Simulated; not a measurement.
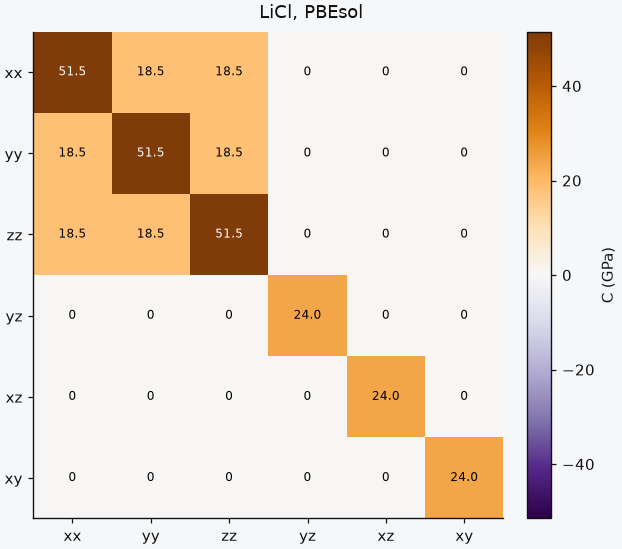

How it was computed, with an electronic-structure code: all-electron LAPW DFT, no spin polarisation; elastic constants in Voigt order on the axes of the given cell. Level: PBEsol.

- k mesh: 7×7×7
- occupations: Fermi–Dirac
- smearing width: 0.05 eV
- potentials: all electron LAPW, scalar relativistic
- wave cutoff: 171.4 eV
- density cutoff: 685.4 eV
- program settings: basis error eV/atom 0.001

Starting cell:
```xyz
2
Lattice="0.0000 2.5648 2.5648 2.5648 0.0000 2.5648 2.5648 2.5648 0.0000" Properties=species:S:1:pos:R:3 pbc="T T T"
Cl    2.5648    2.5648    2.5648
Li    0.0000    0.0000    0.0000
```

Stiffness matrix in Voigt order for LiCl, space group Fm-3m (No. 225).

All six eigenvalues of the matrix are positive (the least is 24 GPa), so the crystal is mechanically stable. Over all directions E runs from 42 to 57 GPa, a ratio of 1.36. E is 42 GPa along x, y and z alike, and 57 GPa along the body diagonal x + y + z. The Hill averages are K = 30 GPa and G = 21 GPa; K/G = 1.43.

The PBEsol elastic-constant run behind this (2 atoms in its input) took 13 s (wall time) on one thread of Arm Neoverse V2, with a peak memory of 0.26 GiB. The host was shared, and the program was a development build.
